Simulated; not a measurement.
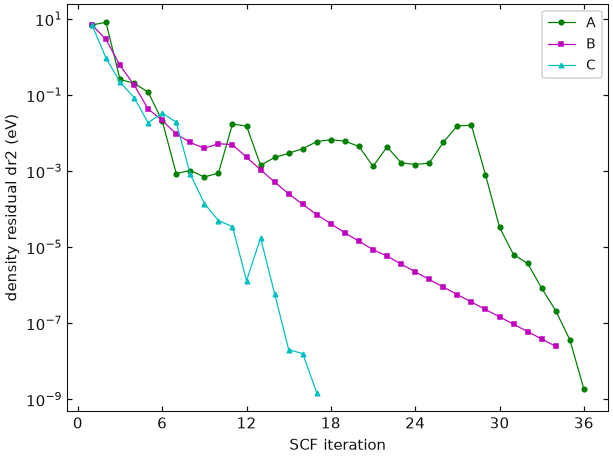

The same cell was run with different SCF settings; each curve is one run.
The run: LaCoO3 (Pm-3m, 5 atoms in the cell), by the program, DFT, PBE, PAW, plane waves, scalar-relativistic; cutoff 420 eV, 6×6×6 k-mesh, Gaussian smearing of 0.05 eV, collinear spins.

A: Broyden, beta 0.3, history 8, no preconditioner
B: linear mixing, beta 0.4, Kerker
C: default SCF settings

How did each run end?

Answer. Run C converged in 17 iterations. Run B converged in 34 iterations. Run A converged in 36 iterations.

Which setting needs the fewest iterations here?

Answer. Run C (default SCF settings), with 17 against 34 for the next.

The converged runs agree in energy within 1 meV per atom.

Cost: 3 timed runs behind this (inputs of 5 atoms) took 2.3 to 3.6 s of wall time each, on 2 threads of Intel Xeon 6975P-C (Granite Rapids). The hosts were shared with other jobs. The program was a development build.
